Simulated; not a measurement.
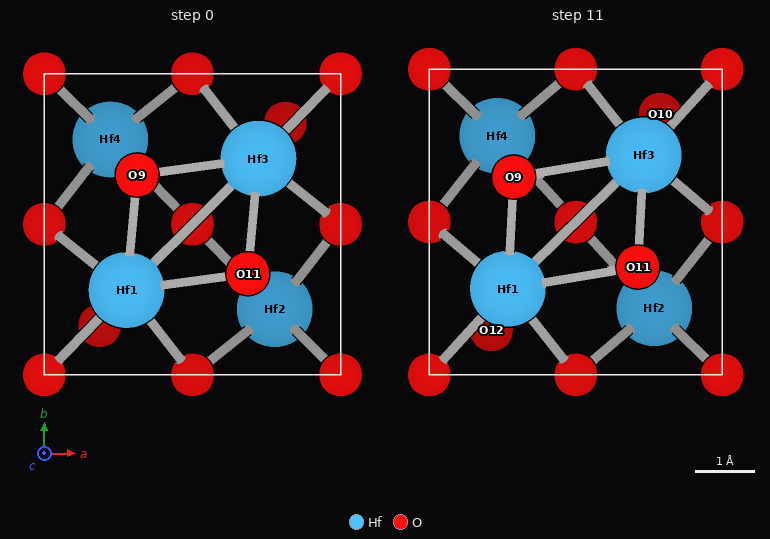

The structure of a crystal of HfO2 (set up in P2_12_12) before (left) and after (right) a relaxation, at one scale.

A ball-and-stick model of the cell of the calculation, seen along the c axis.

Theory: DFT r2SCAN, scalar-relativistic, plane waves, PAW.

Input
```yaml
crystal:
  lattice:
    - [5.0803194, 0.0, 0.0]
    - [0.0, 5.16486745, 0.0]
    - [0.0, 0.0, 4.89088365]
  atoms:
    - { symbol: Hf, position: [0.27740918, 0.28179958, 0.72793206] }
    - { symbol: Hf, position: [0.77740918, 0.21820042, 0.27206794] }
    - { symbol: Hf, position: [0.72259082, 0.71820042, 0.72793206] }
    - { symbol: Hf, position: [0.22259082, 0.78179958, 0.27206794] }
    - { symbol: O, position: [0.5, 0.5, 0.42437501] }
    - { symbol: O, position: [0.0, 0.0, 0.57562499] }
    - { symbol: O, position: [0.5, 0.0, 0.51094555] }
    - { symbol: O, position: [0.0, 0.5, 0.48905445] }
    - { symbol: O, position: [0.31318468, 0.66364878, 0.89546538] }
    - { symbol: O, position: [0.81318468, 0.83635122, 0.10453462] }
    - { symbol: O, position: [0.68681532, 0.33635122, 0.89546538] }
    - { symbol: O, position: [0.18681532, 0.16364878, 0.10453462] }
basis:
  ecutwfc: 500
kpoints:
  mp_grid: { grid: [6, 6, 6] }
hamiltonian:
  xc: r2scan
scf:
  occupations: { method: gaussian, width: 0.02 }
output:
  forces: true
  stress: true
  eigenvalues: true
  write_density: true
  write_potential: true
  elf: true
  volumetric_format: npy
relax:
  adjacent_minimum: "off"
  f_tol: 0.005
  max_steps: 80
  cell: { stress_tol: 0.05 }
```

Launched with:
```bash
dft run input.yaml --threads 2 --pin off --max-ram 5120MiB --backend cpu --events-out ev --progress --plain --runs-dir out
```

Q: Summarise the run.

A: The run was cut off at its time limit before the relaxation converged, so the last structure is only a point on the way. The largest moves relative to the cell, 0.15 Å, are those of O9, O10, O11 and O12. O10 goes along [−3 2 0]. Largest moves by element: O 0.15 Å, Hf 0.05 Å. Cell: a 5.080 → 5.022 Å (−1.2 %), b 5.165 → 5.243 Å (+1.5 %), c 4.891 → 4.951 Å (+1.2 %). Volume +1.6 %. Some distances before and after: Hf1–O11 2.253 → 2.411 Å, Hf1–Hf3 3.193 → 3.263 Å, Hf1–O9 2.143 → 2.093 Å, Hf1–Hf4 3.423 → 3.466 Å. Bond angles that change, for instance: Hf3–O10–Hf4 120.7° → 113.5°, Hf2–O7–Hf4 114.2° → 108.3°, Hf2–O10–Hf3 128.0° → 133.5°. The space group stays P2_12_12 (No. 18). The energy falls by 2.2 meV per atom in 8 accepted moves (11 points after the start). The largest force component goes from 0.082 to 0.026 eV/Å. The pressure goes from 3.99 to 0.00 GPa. The line search rejected the trial steps at points 6, 8, 10 of the run, counted from 0. Cost: 9.2 min on 2 threads of Intel(R) Xeon(R) 6975P-C (Granite Rapids), with other jobs on the host, peak memory 1.3 GiB.
